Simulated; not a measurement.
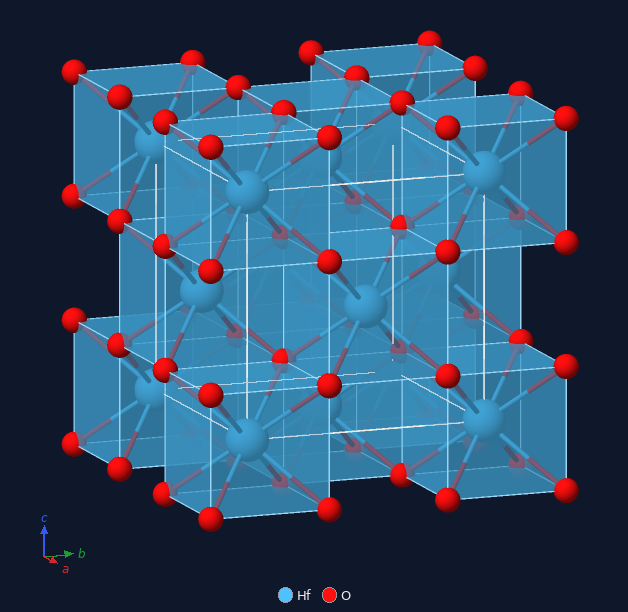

An orthographic polyhedral view of the structure, slightly off an axis. The lines enclose the conventional unit cell; boundary atoms appear with their images. Some atoms of the next cells are drawn as well.

HfO2, fluorite (CaF₂ type), space group Fm-3m (No. 225), a = 5.058 Å, b = 5.058 Å, c = 5.058 Å, α = 90.00°, β = 90.00°, γ = 90.00°. Its origin is a structure as deposited in the Crystallography Open Database. Earlier steps of the study may have refined or changed the cell and positions. The program was used for an electronic-structure calculation on it.

This one geometry was computed with an electronic-structure code (DFT, plane waves, PAW) at three levels of theory: HSE06, PBE and r2SCAN. It was relaxed beforehand with r2SCAN.

> Which level gives the highest pressure at this volume, and what does that say about its equilibrium volume?

Highest: PBE (6.0 GPa), which points to the largest equilibrium volume. Lowest, with the smallest volume: HSE06 (-0.4 GPa) and r2SCAN (0.0 GPa). Levels within 0.5 GPa of each other can't be told apart.

> How does the band gap change with the level of theory?

PBE: a gap of 3.80 eV, direct; r2SCAN: a gap of 4.30 eV, direct; HSE06: a gap of 5.41 eV, direct.

> Collect the results in a table.

| level | cutoff (eV) | k-mesh of the run's cell | gap (eV) | pressure (GPa) |
| --- | --- | --- | --- | --- |
| HSE06 | 420 | 6×6×6 | 5.41 | -0.4 |
| PBE | 420 | 8×8×8 | 3.80 | 6.0 |
| r2SCAN | 500 | 8×8×8 | 4.30 | 0.0 |

Gaps are taken on the k-mesh or band path of each run.

Wall-clock times with 3 atoms in the input: PBE single point, 0.87 s; r2SCAN single point, 1.9 s; HSE06 single point, 38 s. They ran on 4 threads of Arm Neoverse V1. Launch command: `dft run input.yaml --threads 4 --pin off --max-ram 4608MiB --backend cpu --events-out ev --progress --plain --runs-dir out`. This isn't a like-for-like benchmark. The hosts were shared, and the program was a development build.
